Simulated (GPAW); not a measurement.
# KF (Carobbiite) (Fm-3m) in GPAW: further runs, part 2 of 2

GPAW 26.7.0.

**6. Band structure, r2SCAN**

Input file run.py:

```python
from ase import Atoms
from ase.dft.bandgap import bandgap
from ase.io import write
from ase.units import GPa
from gpaw import GPAW, PW

atoms = Atoms(['K', 'F'],
              cell=[[0.0, 2.67185, 2.67185],
                    [2.67185, 0.0, 2.67185],
                    [2.67185, 2.67185, 0.0]],
              scaled_positions=[[0.0, 0.0, 0.0],
                                [0.5, 0.5, 0.5]],
              pbc=True)

calc = GPAW(mode=PW(800),
            xc='MGGA_X_R2SCAN+MGGA_C_R2SCAN',
            kpts={'size': (9, 9, 9), 'gamma': True},
            occupations={'name': 'fermi-dirac', 'width': 0.05},
            nbands=16,
            convergence={'density': 1e-05, 'energy': 1e-05},
            maxiter=150,
            txt='gpaw.txt')
atoms.calc = calc
energy = atoms.get_potential_energy()
forces = atoms.get_forces()
stress = atoms.get_stress()
calc.write('gs.gpw')
write('result.traj', atoms)
print(f'Energy: {energy:.6f} eV')
print('Forces (eV/A):')
print(forces.round(4))
print('Stress (GPa):', (stress / GPa).round(3))
print('Fermi level:', round(calc.get_fermi_level(), 4), 'eV')
print(f'Gap: {bandgap(calc)[0]:.4f} eV, direct: {bandgap(calc, direct=True)[0]:.4f} eV')

path = atoms.cell.bandpath('GXWKGLUWLK,UX', npoints=80, eps=1e-4)
bs_calc = calc.fixed_density(kpts=path, symmetry='off', nbands=26,
                             convergence={'bands': 'CBM+6.0', 'eigenstates': 1e-6}, txt='bands.txt')
bs = bs_calc.band_structure()
bs.write('bs.json')
print(f'Gap on the path: {bandgap(bs_calc)[0]:.4f} eV')
```

Potentials or basis: GPAW PAW data sets (gpaw-data 1.2.1), pw.

Command:

```sh
$ OMP_NUM_THREADS=1 python run.py
```

gpaw.txt:

```text
__  _  _
 | _ |_)|_||  |
 |__||  | ||/\| - 26.7.0

Input parameters:
  mode=PW(ecut=800.0),
  convergence={'density': 1e-05, 'energy': 1e-05},
  kpts=MonkhorstPack(size=(9, 9, 9), gamma=True),
  maxiter=150,
  nbands=16,
  occupations=Occupations(name='fermi-dirac', width=0.05),
  xc=XC(name='MGGA_X_R2SCAN+MGGA_C_R2SCAN')

Diagonalizing LCAO Hamiltonian
Converting LCAO to pw mode

               F

       K

Atoms  # Å, Bohr magnetons
|   | symbol |        x |        y |        z |    initial magnetic moments |
|---|--------|----------|----------|----------|-----------------------------|
| 0 |      K | 0.000000 | 0.000000 | 0.000000 | ( 0.0000,  0.0000,  0.0000) |
| 1 |      F | 2.671850 | 2.671850 | 2.671850 | ( 0.0000,  0.0000,  0.0000) |

Unit cell  # Å
| periodic |        x |        y |        z |  lengths |    angles |
|----------|----------|----------|----------|----------|-----------|
|      yes | 0.000000 | 2.671850 | 2.671850 | 3.778567 | 60.000000 |
|      yes | 2.671850 | 0.000000 | 2.671850 | 3.778567 | 60.000000 |
|      yes | 2.671850 | 2.671850 | 0.000000 | 3.778567 | 60.000000 |

Number of symmetries: 48
Symmetry operations  # r_c * U_cc + t_c -> r_c
|    | kind |            matrix            |
|----|------|------------------------------|
|  0 |  σ   |  1, 0, 0,  1, 0,-1,  1,-1, 0 |
|  1 |  C2  |  1, 0, 0,  1,-1, 0,  1, 0,-1 |
|  2 |  E   |  1, 0, 0,  0, 1, 0,  0, 0, 1 |
|  3 |  σ   |  1, 0, 0,  0, 0, 1,  0, 1, 0 |
|  4 |  C4  |  1, 0,-1,  1, 0, 0,  1,-1, 0 |
|  5 |  S6  |  1, 0,-1,  1,-1, 0,  1, 0, 0 |
|  6 |  σ   |  1, 0,-1,  0, 1,-1,  0, 0,-1 |
|  7 |  C3  |  1, 0,-1,  0, 0,-1,  0, 1,-1 |
|  8 |  S6  |  1,-1, 0,  1, 0, 0,  1, 0,-1 |
|  9 |  C4  |  1,-1, 0,  1, 0,-1,  1, 0, 0 |
[... 170 lines left out ...]
|iter     | |      energy | eigst |  dens |
|---------|-|-------------|-------|-------|
|iter:   1| |  -22.165293 | +0.30 |       |
|iter:   2| |  -15.474252 | -1.63 | -1.17 |
|iter:   3| |  -21.167964 | +0.54 | -1.18 |
|iter:   4| |  -15.141356 | +0.77 | -0.64 |
|iter:   5| |  -14.862344 | -1.71 | -1.52 |
|iter:   6| |  -14.860709 | -2.99 | -2.11 |
|iter:   7| |  -14.860915 | -3.59 | -2.56 |
|iter:   8| |  -14.860813 | -4.63 | -2.93 |
|iter:   9| |  -14.860810c| -6.66 | -3.80 |
|iter:  10| |  -14.860810c| -6.97 | -4.24 |
|iter:  11| |  -14.860810c| -7.71c| -5.11c|

Converged in 11 steps
Energy contributions relative to reference atoms: (reference = -19096.334004)

Energy contributions:
  Kinetic:           2.544117
  Coulomb:          -0.731918
  Zero:             -0.720732
  External:          0.000000
  Xc:              -15.952276
  Entropy:          -0.000000
  Spinorbit:         0.000000
  ----------------------------
  Free energy:     -14.860810
  Extrapolated:    -14.860810

dipole moment: (-19.488465, -19.488465, -19.488465)  # |e|*Ang

Fermi level: 4.811
Eigenvalues  # (at kpt = [0.000, 0.000, 0.000])
| band index |      eig [eV] | occ [0-2] |
|------------|---------------|-----------|
|          0 |       -27.949 |     2.000 |
|          1 |       -20.696 |     2.000 |
|          2 |       -10.462 |     2.000 |
|          3 |       -10.462 |     2.000 |
|          4 |       -10.462 |     2.000 |
|          5 |        -0.899 |     2.000 |
[... 8 lines left out ...]
|         14 |        16.262 |     0.000 |
|         15 |        24.497 |     0.000 |

Gap: 6.834 eV
Transition (v -> c):
  (s=0, k=0, n=7, [0.00, 0.00, 0.00]) -> (s=0, k=0, n=8, [0.00, 0.00, 0.00])
No difference between direct/indirect transitions

Forces  # eV/Ang
|        x |       y |       z |
|----------|---------|---------|
| -0.00000 | 0.00000 | 0.00000 |  # K    0
|  0.00000 | 0.00000 | 0.00000 |  # F    1

Stress tensor  # eV/Ang^3
|         x |        y |         z |
|-----------|----------|-----------|
|  0.009203 | 0.000000 | -0.000000 |
|  0.000000 | 0.009203 |  0.000000 |
| -0.000000 | 0.000000 |  0.009203 |

# Writing to gs.gpw (mode='')
```

bands.txt:

```text
Diagonalizing LCAO Hamiltonian
Converting LCAO to pw mode
convergence criteria:
- Maximum integral of absolute [eigenst]ate change: 1e-06 eV^2 / valence electron
maximum number of iterations: 150

SCF iterations
|iter     | |      energy | eigst |  dens |
|---------|-|-------------|-------|-------|
[... 85 lines left out ...]
         [0.41666667, 0.41666667, 0.66666667],
         [0.40277778, 0.40277778, 0.69444444],
         [0.38888889, 0.38888889, 0.72222222],
         [0.375     , 0.375     , 0.75      ],
         [0.625     , 0.25      , 0.625     ],
         [0.59375   , 0.1875    , 0.59375   ],
         [0.5625    , 0.125     , 0.5625    ],
         [0.53125   , 0.0625    , 0.53125   ],
         [0.5       , 0.        , 0.5       ]])),
  maxiter=150,
  nbands=26,
  occupations=Occupations(name='fermi-dirac', width=0.05),
  symmetry=Symmetry(point_group=False, time_reversal=False),
  xc=XC(name='MGGA_X_R2SCAN+MGGA_C_R2SCAN')
```

Wall time 2.2 min (1 thread of Arm Neoverse V2, shared host); peak memory 0.34 GiB.

Results:

* Free energy: -14.8608 eV
* Pressure: -1.5 GPa
* Band gap on the k mesh: 6.83 eV, direct
* Band gap along the path: 6.83 eV, direct

Levels at the corners of the path, in eV from the valence-band top:
| point | band 6 | band 7 | band 8 | band 9 | band 10 | band 11 |
| --- | --- | --- | --- | --- | --- | --- |
| Γ | 0.00 | 0.00 | 0.00 | 6.83 | 11.43 | 11.43 |
| X | -0.20 | -0.05 | -0.05 | 8.79 | 11.21 | 12.39 |
| W | -0.39 | -0.16 | -0.16 | 10.32 | 10.32 | 12.09 |
| K | -0.32 | -0.19 | -0.19 | 9.54 | 11.32 | 11.97 |
| Γ | 0.00 | 0.00 | 0.00 | 6.83 | 11.43 | 11.43 |
| L | -0.76 | -0.33 | -0.33 | 9.69 | 11.21 | 12.85 |
| U | -0.32 | -0.19 | -0.19 | 9.54 | 11.32 | 11.97 |
| W | -0.39 | -0.16 | -0.16 | 10.32 | 10.32 | 12.09 |
| L | -0.76 | -0.33 | -0.33 | 9.69 | 11.21 | 12.85 |
| K | -0.32 | -0.19 | -0.19 | 9.54 | 11.32 | 11.97 |
| U | -0.32 | -0.19 | -0.19 | 9.54 | 11.32 | 11.97 |
| X | -0.20 | -0.05 | -0.05 | 8.79 | 11.21 | 12.39 |

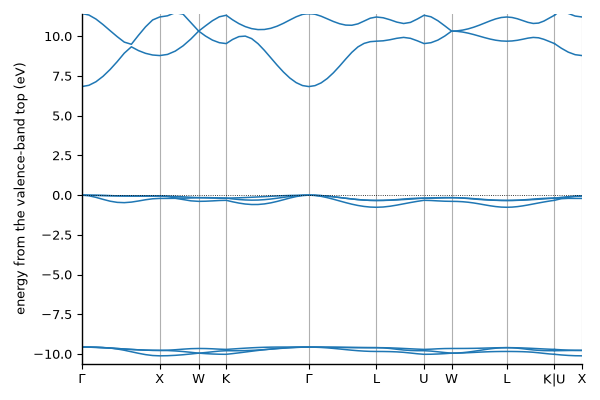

Bands along the path. Deeper bands lie below the picture.

Caveat: the PAW data sets were made with another functional, which shifts forces and pressure a little. r2SCAN opens gaps a little over a GGA but as a rule still falls short of measured ones.

**7. The runs side by side**

| task | level | potentials or basis | band path | band points | gap on the mesh (eV) | pressure (GPa) |
| --- | --- | --- | --- | --- | --- | --- |
| band structure | LDA | the program's PAW data sets (release 1.2.1) made for this functional, pw | GXWKGLUWLK,UX | 80 | 5.80 | -4.3 |
| equation of state | LDA | the program's PAW data sets (release 1.2.1) made for this functional, pw | - | - | - | - |
| band structure | PBE | GPAW PAW data sets (gpaw-data 1.2.1), pw | GXWKGLUWLK,UX | 80 | 6.18 | 0.6 |
| equation of state | PBEsol | PAW data sets generated in the run's folder for this functional, pw | - | - | - | - |
| band structure | r2SCAN | GPAW PAW data sets (gpaw-data 1.2.1), pw | GXWKGLUWLK,UX | 80 | 6.83 | -1.5 |

Alike in all rows: no spin polarisation; cell as given; k mesh 9 × 9 × 9; cutoff (eV) 800; smearing fermi-dirac 0.05 eV.

Caveats: the PAW data sets were made with another functional, which shifts forces and pressure a little (some runs).

Total energies depend on the potentials used, so only differences within one code and one set of settings carry meaning.
